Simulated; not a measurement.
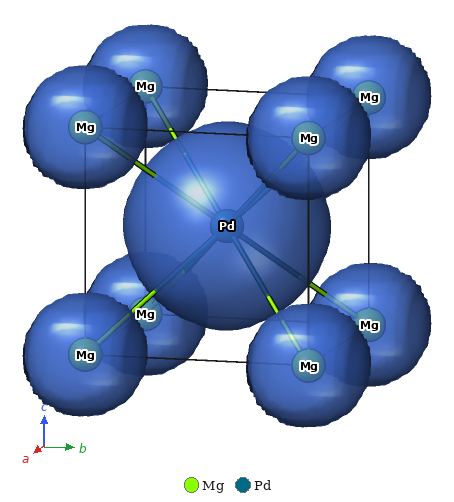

Figure. MgPd. Isosurface of the valence electron density at 0.2 e/Å³ (blue), seen slightly off an axis. Sticks mark near contacts.

Space group Pm-3m.

These are results of an electronic-structure code, DFT PBE, scalar-relativistic, plane waves, PAW, not measurements.

In a PAW calculation such maps are meaningful between the atoms, not at the nuclei.

```cif
data_structure
_symmetry_space_group_name_H-M 'P 1'
_symmetry_Int_Tables_number 1
_cell_length_a 3.1861
_cell_length_b 3.1861
_cell_length_c 3.1861
_cell_angle_alpha 90.000
_cell_angle_beta 90.000
_cell_angle_gamma 90.000
_cell_volume 32.34
loop_
_atom_site_label
_atom_site_type_symbol
_atom_site_fract_x
_atom_site_fract_y
_atom_site_fract_z
_atom_site_occupancy
Mg1 Mg 0.00000 0.00000 0.00000 1
Pd1 Pd 0.50000 0.50000 0.50000 1
```

**Which contacts does the surface bridge?**

At this value the density breaks into separate islands; it holds about 90 % of the electrons treated as valence (semicore included). It bridges none of the near contacts. It is pinched off along the shortest Mg–Pd (2.76 Å) contacts. On the grid the lowest density along these lines, outside the cores, is 0.15 e/Å³ (Mg–Pd, 2.76 Å).

Run time: a run of the PBE single point behind this (2 atoms in its input) needed 1.5 s of wall time on one thread of Intel Xeon Platinum 8488C (Sapphire Rapids), with a peak memory of 0.37 GiB. Command: `dft run input.yaml --threads 1 --pin off --max-ram 3072MiB --backend cpu --events-out ev --progress --plain --runs-dir out`. The host was shared, so the time is rough. The program was a development build.
